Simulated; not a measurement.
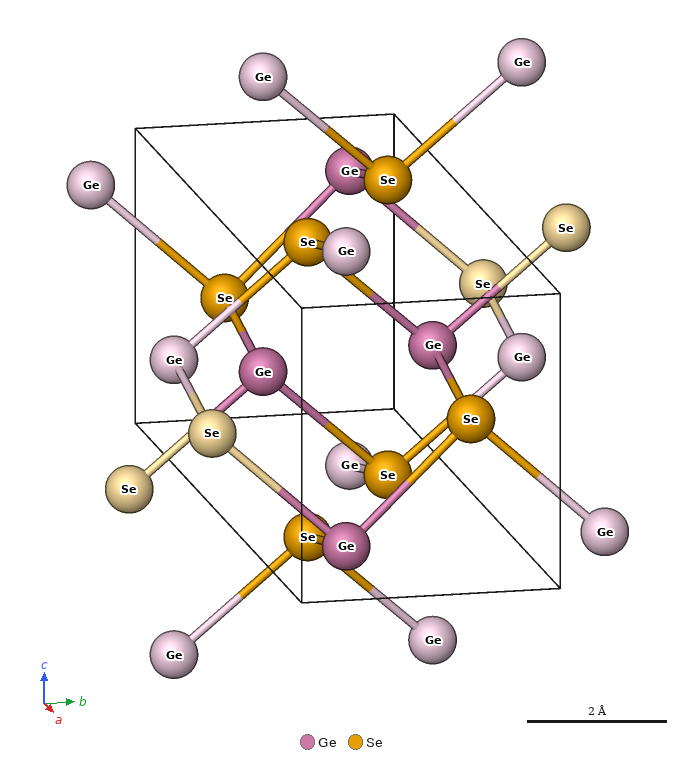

This ball-and-stick model is shown slightly off an axis. The edges of the conventional unit cell are marked. Atoms just outside the outline that bond to atoms inside are added, in fainter colours. Cell: a = 10.81 Å, b = 3.83 Å, c = 4.39 Å, α = 90.00°, β = 90.00°, γ = 90.00°.

Provenance: a structure as deposited in the Crystallography Open Database, scaled to 100.6 % of the listed volume; not relaxed. It was the input of a calculation with the program.

### Caption:

This is GeSe. The atoms follow space group Pnma (No. 62); the Bravais lattice is primitive orthorhombic. Counting shared atoms by their share gives 4 Ge, 4 Se, or 8 atoms. Ge bonds to three Se in a trigonal pyramidal arrangement at about 2.5 Å. About every Se there are three Ge in a trigonal pyramidal arrangement at about 2.5 Å. The contacts within bonding distance build GeSe layers parallel to (100).

Method used: unnamed code, DFT, PAW plane waves, r2SCAN. It ran with cutoff 500 eV, k-points about 0.24 Å⁻¹ apart, Fermi-Dirac smearing of 0.013 eV, no spin polarisation.

### Classify it as metallic or gapped, with the value.

A semiconductor at this level, with a gap of 0.86 eV on the k-mesh.

### What charge does Bader's analysis assign to each element?

Ge +0.69 e; Se -0.69 e.

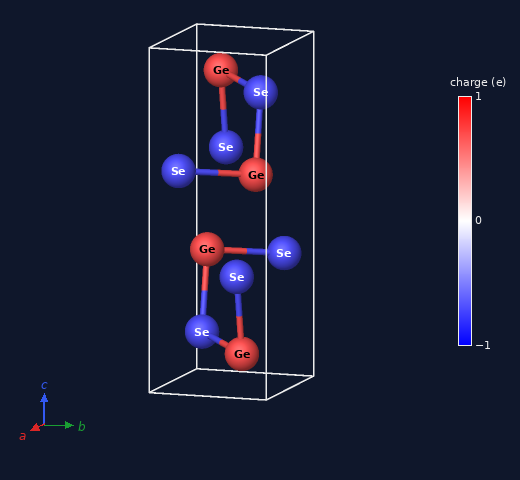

The atoms coloured by those charges. The run's cell of 8 atoms is drawn, so axes and origin can differ from the first picture.

### Do the forces and the stress vanish for this geometry?

No. The largest force is 0.22 eV/Å. The pressure is 1.5 GPa, so the cell would expand.

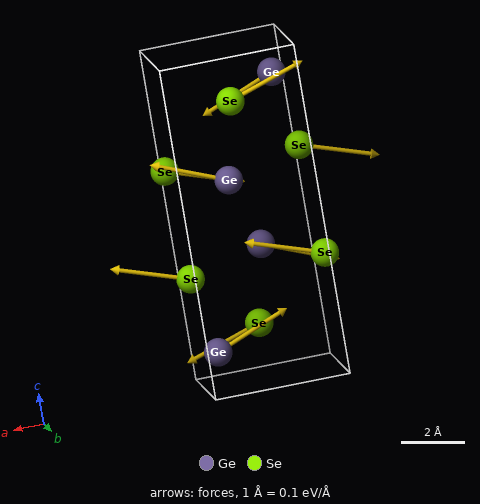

The forces as arrows. The run's cell of 8 atoms is drawn, so axes and origin can differ from the first picture.

Cost: the run behind this (8 atoms in its input) needed 86 s on one thread (processor not recorded). The program was a development build.
